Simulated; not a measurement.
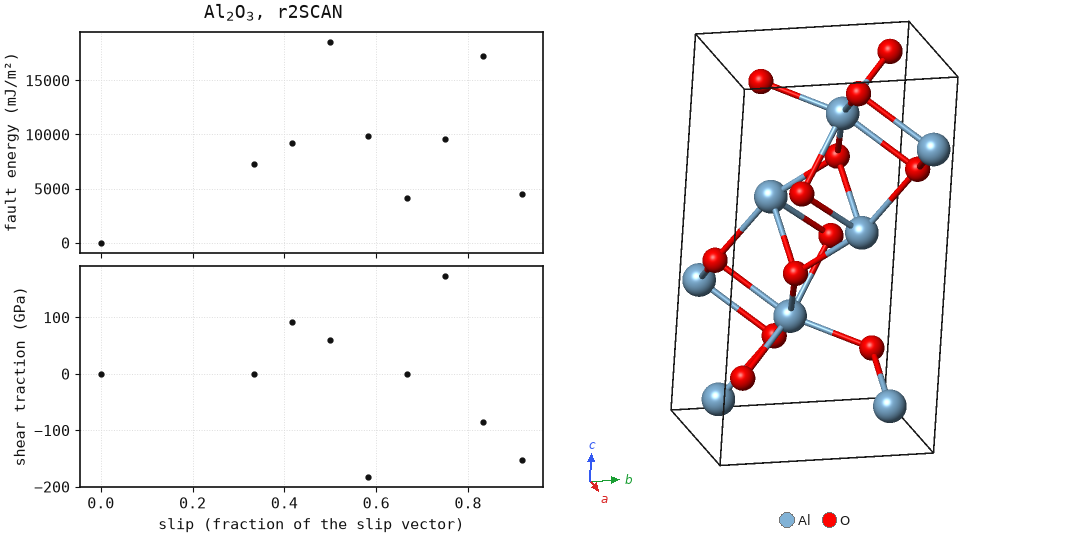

Plotted: fault energy and shear traction against slip for Al₂O₃, space group R-3c (No. 167). The cell is drawn beside the plot.

The given structure:
```
CELL_PARAMETERS angstrom
-4.75914 0.00000 0.00000
-2.37957 -4.12154 0.00000
-2.37957 -1.37385 8.66327
ATOMIC_POSITIONS crystal
Al 0.07404 0.07404 0.35432
Al 0.57404 0.57404 0.85432
Al 0.17596 0.17596 0.04858
Al 0.67596 0.67596 0.54858
Al 0.42596 0.42596 0.29858
Al 0.92596 0.92596 0.79858
Al 0.32404 0.32404 0.60432
Al 0.82404 0.82404 0.10432
O 0.31861 0.62500 0.70145
O 0.81861 0.12500 0.20145
O 0.93139 0.31861 0.70145
O 0.43139 0.81861 0.20145
O 0.62500 0.93139 0.70145
O 0.12500 0.43139 0.20145
O 0.18139 0.87500 0.95145
O 0.68139 0.37500 0.45145
O 0.56861 0.18139 0.95145
O 0.06861 0.68139 0.45145
O 0.87500 0.56861 0.95145
O 0.37500 0.06861 0.45145
```

How it was computed, with an electronic-structure code: rigid slide of a crystal across a plane by tilting cell vector c, one fault a cell, unrelaxed, by plane-wave density functional theory with PAW datasets, free energies less that of the undisturbed cell; scalar-relativistic. Level: r2SCAN, no spin polarisation.

wave cutoff 500 eV; k mesh 6×6×3; occupations Gaussian; smearing width 0.05 eV; k shift (0, 0, 0) (mesh steps); start relaxed; height of the cut 0 (fraction of cell vector c); slip vector (1, 1) (multiples of cell vectors a and b).

The points at slip 0.0833, 0.1667 and 0.2500 are left out of the plot. What values does the calculation give there?

```tsv
slip (fraction of the slip vector)	fault energy (mJ/m²)	shear traction (GPa)
0.0833	3711.7	112
0.1667	10931.9	30
0.2500	8219.0	-45
```

Keep in mind: atoms far too close at some points of the scan; odd k mesh can miss points on the zone edge.

Time and hardware: 12 of the runs behind this (r2SCAN single point; inputs of 20 atoms) needed 11 to 36 s of wall time each (median 26 s), on 2 threads of Intel Xeon 6975P-C (Granite Rapids). Launch command: `dft run input.yaml --threads 2 --pin off --max-ram 5120MiB --backend cpu --events-out ev --progress --plain --runs-dir out`. The hosts were shared with other jobs. The program was a development build.
